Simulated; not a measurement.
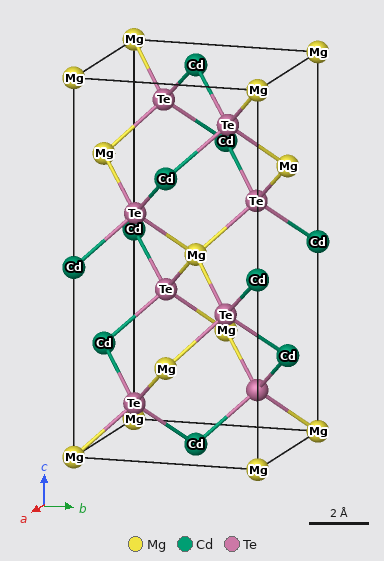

A ball-and-stick rendering, viewed slightly off an axis. The parallelepiped is the conventional unit cell. Cell: a = 6.559 Å, b = 6.559 Å, c = 13.147 Å, α = 90.00°, β = 90.00°, γ = 90.00°.

- Its composition is MgCdTe2.
- The structure has I-42d (No. 122) symmetry and a body-centred tetragonal lattice.
- It adopts the structure known as chalcopyrite.
- The cell comprises 4 formula units: 4 Mg, 4 Cd, 8 Te.
- About every Mg there are four Te in a tetrahedral arrangement at about 2.8 Å. Each Cd is bonded to four Te in a tetrahedral arrangement at about 2.9 Å. The coordination shell of Te holds two Mg and two Cd in a tetrahedral arrangement (about 2.8 Å to Mg, 2.9 Å to Cd).
- The bonds build a three-dimensional framework.

Starting structure: a structure listed in the Materials Project. The final geometry of a relaxation with DFT PBE, scalar-relativistic, plane waves, PAW is shown.

Time and hardware: a run of the PBE cell relaxation behind this (8 atoms in its input) took 4.3 min of wall time on one thread of Intel Xeon Platinum 8375C (Ice Lake), with a peak memory of 0.87 GiB. The host was shared, so the time is rough. The program was a development build.
